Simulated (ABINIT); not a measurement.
# Single-point calculation, with input and output: AlN

AlN (4 atoms in the cell), computed with Kohn-Sham DFT of a periodic cell, BLYP, JTH PAW PBE v2.0, no spin polarisation (ABINIT 10.8.3).

The structure derives from an entry of the Crystallography Open Database.

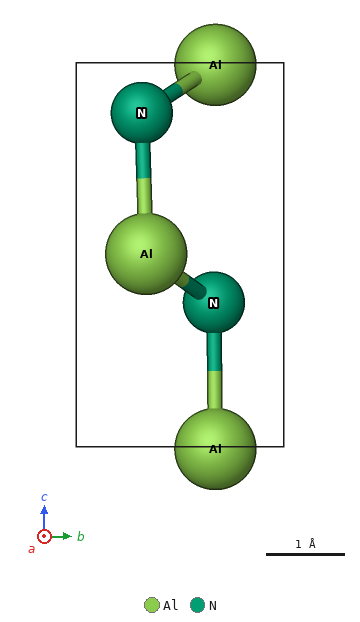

The structure as given in the input (ball-and-stick view of the cell of the calculation, along the a axis). Near neighbours in the crystal (not all of them lie inside the picture): Al has 4 N at 1.83 to 1.95 Å; N has 4 Al at 1.83 to 1.95 Å.

Key numbers

```tsv
quantity	value
outcome	converged
space group (tolerance 0.01 Å)	P1 (1)
electrons treated	16
free energy	−652.5941 eV
Fermi energy	9.630 eV
gap on the k-point mesh	3.90 eV
pressure	18.24 GPa
largest force (length of the vector)	2.292 eV/Å
hardware	1 thread of Arm Neoverse V2, 24 GiB of memory available, shared host
wall time	8.2 s
peak memory	0.1 GiB
```

Notes

The k-point mesh may be coarse for a cell of this size, so the results may not be converged.

Input
```
# Pseudopotentials
pp_dirpath "./"
pseudos "Al.GGA_PBE-JTH.xml, N.GGA_PBE-JTH.xml"

# Structure
acell 5.882717426 5.882717426 9.4127258268
rprim
     1.0000000000     0.0000000000     0.0000000000
    -0.5000000000     0.8660254038     0.0000000000
     0.0000000000     0.0000000000     1.0000000000
ntypat 2
znucl 13 7
natom 4
typat 1 1 2 2
xcart
     2.9186484824     1.7194063890     4.7226751672
    -0.0546592690     3.4153318463    -0.0576905966
     2.8382435006     1.6117782342     8.1773338002
    -0.0274281700     3.3782738515     3.5307793467
chkprim 0
chksymtnons 0
tolsym 1.0e-6

# Plane-wave basis
ecut 26.0
pawecutdg 48.0
pawxcdev 0

# k points
kptopt 1
ngkpt 1 1 1
nshiftk 1
shiftk 0.0 0.0 0.0

# Exchange and correlation
ixc -106131

# Bands and occupations
nband 12
occopt 7
tsmear 0.00183747

# SCF cycle
nstep 100
tolvrs 1.0e-9

# Output
iomode 3
prtwf 0
prtden 0
prteig 0
prtebands 0
enunit 1
prtvol 2
```

Command:
```bash
abinit run.abi > log 2>&1
```

Output
```
.Version 10.8.3 of ABINIT
 Symmetries : space group P1 (#  1); Bravais aP (primitive triclinic)
================================================================================
 Values of the parameters that define the memory need of the present run
     intxc =       0    ionmov =       0      iscf =      17    lmnmax =       8
     lnmax =       4     mgfft =      45  mpssoang =       2    mqgrid =    3001
     natom =       4  nloc_mem =       2    nspden =       1   nspinor =       1
    nsppol =       1      nsym =       1    n1xccc =       1    ntypat =       2
    occopt =       7   xclevel =       2
       mpw =         893          nfft =       40500          nkpt =           1
 PAW method is used; the additional fine FFT grid is defined by:
   mgfftf=        60    nfftf =     96000
================================================================================
================================================================================

--------------------------------------------------------------------------------
------------- Echo of variables that govern the present computation ------------
--------------------------------------------------------------------------------
 -outvars: echo values of preprocessed input variables --------
            acell      5.8827174260E+00  5.8827174260E+00  9.4127258268E+00 Bohr
              amu      2.69815390E+01  1.40067400E+01
          chkprim           0
      chksymtnons           0
             ecut      2.60000000E+01 Hartree
           enunit           1
              ixc     -106131
         kptrlatt        1    0    0      0    1    0      0    0    1
          kptrlen      5.88271743E+00
            natom           4
            nband          12
            ngfft          30      30      45
          ngfftdg          40      40      60
             nkpt           1
            nstep         100
             nsym           1
           ntypat           2
           occopt           7
        pawecutdg      4.80000000E+01 Hartree
         pawxcdev           0
           prtden           0
        prtebands           0
           prteig           0
           prtvol           2
            prtwf           0
            rprim      1.0000000000E+00  0.0000000000E+00  0.0000000000E+00
                      -5.0000000000E-01  8.6602540380E-01  0.0000000000E+00
                       0.0000000000E+00  0.0000000000E+00  1.0000000000E+00
          spgroup           1
           tolsym      1.00000000E-06
           tolvrs      1.00000000E-09
           tsmear      1.83747000E-03 Hartree
            typat      1  1  2  2
           useylm           1
           xangst      1.5444822625E+00  9.0987067672E-01  2.4991320713E+00
                      -2.8924439500E-02  1.8073157795E+00 -3.0528548983E-02
                       1.5019337785E+00  8.5291630999E-01  4.3272586901E+00
                      -1.4514362491E-02  1.7877055332E+00  1.8684079657E+00
            xcart      2.9186484824E+00  1.7194063890E+00  4.7226751672E+00
                      -5.4659269000E-02  3.4153318463E+00 -5.7690596600E-02
                       2.8382435006E+00  1.6117782342E+00  8.1773338002E+00
                      -2.7428170000E-02  3.3782738515E+00  3.5307793467E+00
             xred      6.6488800000E-01  3.3749699999E-01  5.0173299999E-01
                       3.2590099999E-01  6.7038499999E-01 -6.1290000008E-03
                       6.4065700000E-01  3.1637099999E-01  8.6875300000E-01
                       3.2689300000E-01  6.6311100000E-01  3.7510700000E-01
            znucl       13.00000    7.00000

================================================================================

 chkinp: Checking input parameters for consistency.

================================================================================
== DATASET  1 ==================================================================

--- !DatasetInfo
iteration_state: {dtset: 1, }
dimensions: {natom: 4, nkpt: 1, mband: 12, nsppol: 1, nspinor: 1, nspden: 1, mpw: 893, }
cutoff_energies: {ecut:  26.0, pawecutdg:  48.0, }
electrons: {nelect:   1.60000000E+01, charge:   0.00000000E+00, occopt:   7.00000000E+00, tsmear:   1.83747000E-03, }
meta: {optdriver: 0, ionmov: 0, optcell: 0, iscf: 17, paral_kgb: 0, }
...

 Real(R)+Recip(G) space primitive vectors, cartesian coordinates (Bohr,Bohr^-1):
 R(1)=  5.8827174  0.0000000  0.0000000  G(1)=  0.1699895  0.0981435  0.0000000
 R(2)= -2.9413587  5.0945827  0.0000000  G(2)=  0.0000000  0.1962869  0.0000000
 R(3)=  0.0000000  0.0000000  9.4127258  G(3)=  0.0000000  0.0000000  0.1062392
 Unit cell volume ucvol=  2.8209930E+02 bohr^3
 Angles (23,13,12)=  9.00000000E+01  9.00000000E+01  1.20000000E+02 degrees

 Coarse grid specifications (used for wave-functions):

 getcut: wavevector=  0.0000  0.0000  0.0000  ngfft=  30  30  45
         ecut(hartree)=     26.000   => boxcut(ratio)=   2.03650

 Fine grid specifications (used for densities):

 getcut: wavevector=  0.0000  0.0000  0.0000  ngfft=  40  40  60
         ecut(hartree)=     48.000   => boxcut(ratio)=   2.04386

--- Pseudopotential description ------------------------------------------------
- pspini: atom type   1  psp file is ./Al.GGA_PBE-JTH.xml
 Pseudopotential format is: paw10
 basis_size (lnmax)=  4 (lmn_size=  8), orbitals=   0   0   1   1
 Spheres core radius: rc_sph= 1.90363307
 Shapefunction is SIN type: shapef(r)=[sin(pi*r/rshp)/(pi*r/rshp)]**2
 Radius for shape functions =  1.60786206
 Compensation charge density is not taken into account in XC energy/potential

- pspini: atom type   2  psp file is ./N.GGA_PBE-JTH.xml
 Pseudopotential format is: paw10
 basis_size (lnmax)=  4 (lmn_size=  8), orbitals=   0   0   1   1
 Spheres core radius: rc_sph= 1.20497474
 Shapefunction is SIN type: shapef(r)=[sin(pi*r/rshp)/(pi*r/rshp)]**2
 Radius for shape functions =  1.00243812
 Compensation charge density is not taken into account in XC energy/potential

  -1.78826511E+01                                ecore*ucvol(ha*bohr**3)
--------------------------------------------------------------------------------

================================================================================

--- !BeginCycle
iteration_state: {dtset: 1, }
solver: {iscf: 17, nstep: 100, nline: 4, wfoptalg: 10, }
tolerances: {tolvrs: 1.00E-09, }
...

     iter   Etot(hartree)      deltaE(h)  residm     nres2
 ETOT  1  -24.335338176182    -2.434E+01 3.491E-02 1.414E+02
 ETOT  2  -23.999016738860     3.363E-01 2.244E-04 2.705E+01
 ETOT  3  -23.981325826131     1.769E-02 5.941E-04 3.372E+00
 ETOT  4  -23.982344088275    -1.018E-03 1.122E-04 4.281E-02
 ETOT  5  -23.982368624824    -2.454E-05 8.680E-05 6.205E-03
 ETOT  6  -23.982388121397    -1.950E-05 3.876E-05 5.270E-04
 ETOT  7  -23.982389741353    -1.620E-06 4.817E-05 9.843E-05
 ETOT  8  -23.982389880142    -1.388E-07 3.904E-05 2.005E-05
 ETOT  9  -23.982389900476    -2.033E-08 5.572E-05 2.377E-06
 ETOT 10  -23.982389905294    -4.818E-09 4.833E-05 1.166E-07
 ETOT 11  -23.982389905928    -6.344E-10 6.742E-05 1.836E-08
 ETOT 12  -23.982389905913     1.529E-11 5.816E-05 8.358E-09
 ETOT 13  -23.982389905896     1.691E-11 7.791E-05 3.652E-10

 At SCF step   13       nres2   =  3.65E-10 < tolvrs=  1.00E-09 =>converged.

 Cartesian components of stress tensor (hartree/bohr^3)
  sigma(1 1)= -7.05333413E-04  sigma(3 2)=  1.15835447E-05
  sigma(2 2)= -7.32850368E-04  sigma(3 1)= -1.42962175E-06
  sigma(3 3)= -4.21727295E-04  sigma(2 1)= -5.89514719E-07

--- !ResultsGS
iteration_state: {dtset: 1, }
comment   : Summary of ground state results
lattice_vectors:
- [  5.8827174,   0.0000000,   0.0000000, ]
- [ -2.9413587,   5.0945827,   0.0000000, ]
- [  0.0000000,   0.0000000,   9.4127258, ]
lattice_lengths: [   5.88272,    5.88272,    9.41273, ]
lattice_angles: [ 90.000,  90.000, 120.000, ] # degrees, (23, 13, 12)
lattice_volume:   2.8209930E+02
convergence: {deltae:  1.691E-11, res2:  3.652E-10, residm:  7.791E-05, diffor: null, }
etotal    :  -2.39823899E+01
entropy   :   0.00000000E+00
fermie    :   3.53905687E-01
cartesian_stress_tensor: # hartree/bohr^3
- [ -7.05333413E-04,  -5.89514719E-07,  -1.42962175E-06, ]
- [ -5.89514719E-07,  -7.32850368E-04,   1.15835447E-05, ]
- [ -1.42962175E-06,   1.15835447E-05,  -4.21727295E-04, ]
pressure_GPa:   1.8240E+01
xred      :
- [  6.6489E-01,   3.3750E-01,   5.0173E-01, Al]
- [  3.2590E-01,   6.7038E-01,  -6.1290E-03, Al]
- [  6.4066E-01,   3.1637E-01,   8.6875E-01,  N]
- [  3.2689E-01,   6.6311E-01,   3.7511E-01,  N]
cartesian_forces: # hartree/bohr
- [ -2.74265058E-03,  -6.18614949E-03,  -4.40538650E-02, ]
- [ -2.85956749E-03,  -1.20065750E-02,  -2.21136498E-02, ]
- [  6.82306555E-03,   1.47731430E-02,   3.61527266E-02, ]
- [ -1.22084748E-03,   3.41958154E-03,   3.00147881E-02, ]
force_length_stats: {min:   2.53248589E-02, max:   4.45705463E-02, mean:   3.49438003E-02, }
...

 Integrated electronic density in atomic spheres:
 ------------------------------------------------
 Atom  Sphere_radius  Integrated_density
    1        1.90363          0.86453827
    2        1.90363          0.83733703
    3        1.20497          2.76079566
    4        1.20497          2.72836721

================================================================================

 ----iterations are completed or convergence reached----

 Mean square residual over all n,k,spin=   65.627E-07; max=  77.909E-06
   0.0000  0.0000  0.0000    1  7.79092E-05 kpt; spin; max resid(k); each band:
  2.67E-13 1.99E-13 3.54E-15 1.79E-14 1.70E-14 1.13E-13 2.65E-14 4.53E-14
  1.83E-13 2.03E-13 8.43E-07 7.79E-05
 reduced coordinates (array xred) for    4 atoms
       0.664887999996      0.337496999985      0.501732999994
       0.325900999991      0.670384999994     -0.006129000001
       0.640656999997      0.316370999994      0.868752999999
       0.326892999998      0.663110999996      0.375106999999
 rms dE/dt=  1.8707E-01; max dE/dt=  4.1462E-01; dE/dt below (all hartree)
    1       0.016062774666      0.023421190528      0.414616727021
    2       0.016750563774      0.052729935422      0.208099496798
    3      -0.040209630312     -0.055221456423     -0.340345929303
    4       0.007110437035     -0.021039832104     -0.282571196966

 cartesian coordinates (angstrom) at end:
    1      1.54448226247491     0.90987067672255     2.49913207128432
    2     -0.02892443949979     1.80731577950712    -0.03052854898341
    3      1.50193377849215     0.85291630998949     4.32725869007700
    4     -0.01451436249093     1.78770553319051     1.86840796573307

 cartesian forces (hartree/bohr) at end:
    1     -0.00274265058253    -0.00618614948542    -0.04405386497638
    2     -0.00285956748641    -0.01200657502247    -0.02211364978015
    3      0.00682306554879     0.01477314296480     0.03615272663330
    4     -0.00122084747985     0.00341958154309     0.03001478812323
 frms,max,avg= 2.0643347E-02 4.4053865E-02   1.215E-05  1.242E-05  5.336E-06 h/b

 cartesian forces (eV/Angstrom) at end:
    1     -0.14103276341453    -0.31810459647367    -2.26534081894455
    2     -0.14704487233921    -0.61740291138368    -1.13712959191411
    3      0.35085613728341     0.75966555488861     1.85904794965166
    4     -0.06277850152966     0.17584195296874     1.54342246120701
 frms,max,avg= 1.0615236E+00 2.2653408E+00   6.247E-04  6.386E-04  2.744E-04 e/A
 length scales=  5.882717426000  5.882717426000  9.412725826800 bohr
              =  3.112999997909  3.112999997909  4.980999996641 angstroms
 Fermi (or HOMO) energy (eV) =   9.63026   Average Vxc (eV)=  -9.75919
 Eigenvalues (   eV  ) for nkpt=   1  k points:
 kpt#   1, nband= 12, wtk=  1.00000, kpt=  0.0000  0.0000  0.0000 (reduced coord)
  -6.52462   -4.08706    2.23676    7.94208    8.11616    8.76790    8.85796    8.90739
  12.80672   14.87709   18.98421   19.20318
 Total charge density [el/Bohr^3]
)     Maximum=    6.2727E-01  at reduced coord.    0.6000    0.2250    0.8667
)Next maximum=    6.2691E-01  at reduced coord.    0.5750    0.2250    0.8667
)     Minimum=   -3.0200E-03  at reduced coord.    0.3250    0.6750    0.0000
)Next minimum=   -3.0169E-03  at reduced coord.    0.6750    0.3500    0.5167
   Integrated=    1.6000E+01

--- !EnergyTerms
iteration_state     : {dtset: 1, }
comment             : Components of total free energy in Hartree
kinetic             :  1.56106691988145E+01
hartree             :  6.58327177066171E+00
xc                  : -7.75878379019957E+00
Ewald energy        : -2.17304967082022E+01
psp_core            : -6.33913334285704E-02
local_psp           : -1.96510256924551E+01
PAW spherical_terms :  3.02736535229539E+00
internal            : -2.39823912025138E+01
'-kT*entropy'       : -2.96756958924562E-18
total_energy        : -2.39823912025138E+01
total_energy_eV     : -6.52594110113820E+02
...

--- !EnergyTermsDC
iteration_state     : {dtset: 1, }
comment             : '"Double-counting" decomposition of free energy'
band_energy         :  2.51487159924936E+00
Ewald energy        : -2.17304967082022E+01
psp_core            : -6.33913334285704E-02
xc_dc               : -5.51452009674457E+00
PAW spherical_terms :  8.11146633230066E-01
internal            : -2.39823899058959E+01
'-kT*entropy'       : -2.96756958924562E-18
total_energy_dc     : -2.39823899058959E+01
total_energy_dc_eV  : -6.52594074831048E+02
...

--- !EnergyTermsWithPAWCore
iteration_state     : {dtset: 1, }
comment             : 'Components of total free energy, including PAW core contributions'
Total energy        : -5.95277429917824E+02
Total energy DC     : -5.95277428621206E+02
Total energy (eV)   : -1.61983240690088E+04
Total energy DC (eV): -1.61983240337260E+04
...

 Cartesian components of stress tensor (hartree/bohr^3)
  sigma(1 1)= -7.05333413E-04  sigma(3 2)=  1.15835447E-05
  sigma(2 2)= -7.32850368E-04  sigma(3 1)= -1.42962175E-06
  sigma(3 3)= -4.21727295E-04  sigma(2 1)= -5.89514719E-07

-Cartesian components of stress tensor (GPa)         [Pressure=  1.8240E+01 GPa]
- sigma(1 1)= -2.07516255E+01  sigma(3 2)=  3.40799652E-01
- sigma(2 2)= -2.15612022E+01  sigma(3 1)= -4.20609240E-02
- sigma(3 3)= -1.24076454E+01  sigma(2 1)= -1.73441218E-02

== END DATASET(S) ==============================================================
================================================================================

 -outvars: echo values of variables after computation  --------
            acell      5.8827174260E+00  5.8827174260E+00  9.4127258268E+00 Bohr
           etotal     -2.3982389906E+01
            fcart     -2.7426505825E-03 -6.1861494854E-03 -4.4053864976E-02
                      -2.8595674864E-03 -1.2006575022E-02 -2.2113649780E-02
                       6.8230655488E-03  1.4773142965E-02  3.6152726633E-02
                      -1.2208474798E-03  3.4195815431E-03  3.0014788123E-02
            rprim      1.0000000000E+00  0.0000000000E+00  0.0000000000E+00
                      -5.0000000000E-01  8.6602540380E-01  0.0000000000E+00
                       0.0000000000E+00  0.0000000000E+00  1.0000000000E+00
           strten     -7.0533341280E-04 -7.3285036812E-04 -4.2172729457E-04
                       1.1583544717E-05 -1.4296217492E-06 -5.8951471911E-07
           xangst      1.5444822625E+00  9.0987067672E-01  2.4991320713E+00
                      -2.8924439500E-02  1.8073157795E+00 -3.0528548983E-02
                       1.5019337785E+00  8.5291630999E-01  4.3272586901E+00
                      -1.4514362491E-02  1.7877055332E+00  1.8684079657E+00
             xred      6.6488800000E-01  3.3749699999E-01  5.0173299999E-01
                       3.2590099999E-01  6.7038499999E-01 -6.1290000008E-03
                       6.4065700000E-01  3.1637099999E-01  8.6875300000E-01
                       3.2689300000E-01  6.6311100000E-01  3.7510700000E-01
 Calculation completed.
```

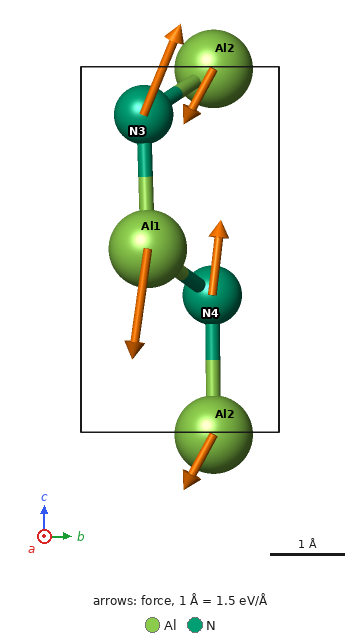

Forces on the atoms as orange arrows (ball-and-stick view of the cell of the calculation, along the a axis; atoms are numbered from 1 in the order of the input). The largest act on Al1 (2.29 eV/Å); N3 (2.04 eV/Å); N4 (1.55 eV/Å); Al2 (1.30 eV/Å). 
